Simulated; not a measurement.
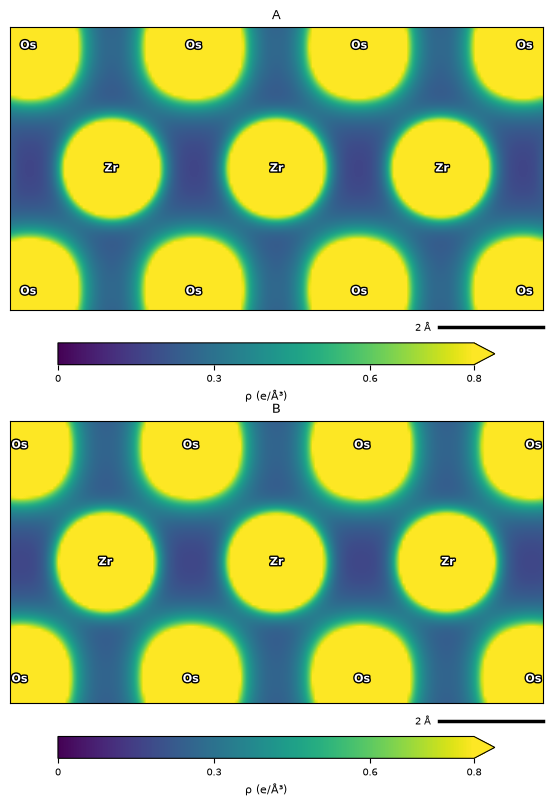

ZrOs. The valence electron density of two cells that differ in size and shape, on the (11̄0) plane of each (indices in the axes of the calculation cell), at one length scale and on one colour scale; one has 16.7 and the other 17.8 Å³ an atom.

Space group P4/mmm; computed without spin polarisation.

These are results of an electronic-structure code, DFT PBEsol, scalar-relativistic, plane waves, PAW, not measurements.

The larger cell:

```
Zr Os
1.0
     3.34471    0.00000    0.00000
     0.00000    3.34471    0.00000
     0.00000    0.00000    3.18437
Zr Os
1 1
Direct
  0.50000 0.50000 0.50000
  0.00000 0.00000 0.00000
```

The smaller cell: a = 3.182 Å, b = 3.182 Å, c = 3.297 Å, α = 90.00°, β = 90.00°, γ = 90.00°.

> Which is the denser cell? Describe the effect of the change.

Panel B is the smaller cell, by 6 % in volume. From the larger cell to the smaller, the shortest Zr–Os contact goes from 2.85 to 2.79 Å, and the density at its midpoint from 0.32 to 0.35 e/Å³; the pressure goes from −8 to 6 GPa.

Of two timed runs behind this (PBEsol cell relaxation; inputs of 2 atoms), the shorter took 54 s of wall time and the longer 64 s, on one thread of Arm Neoverse V2. The hosts were shared with other jobs. The program was a development build.
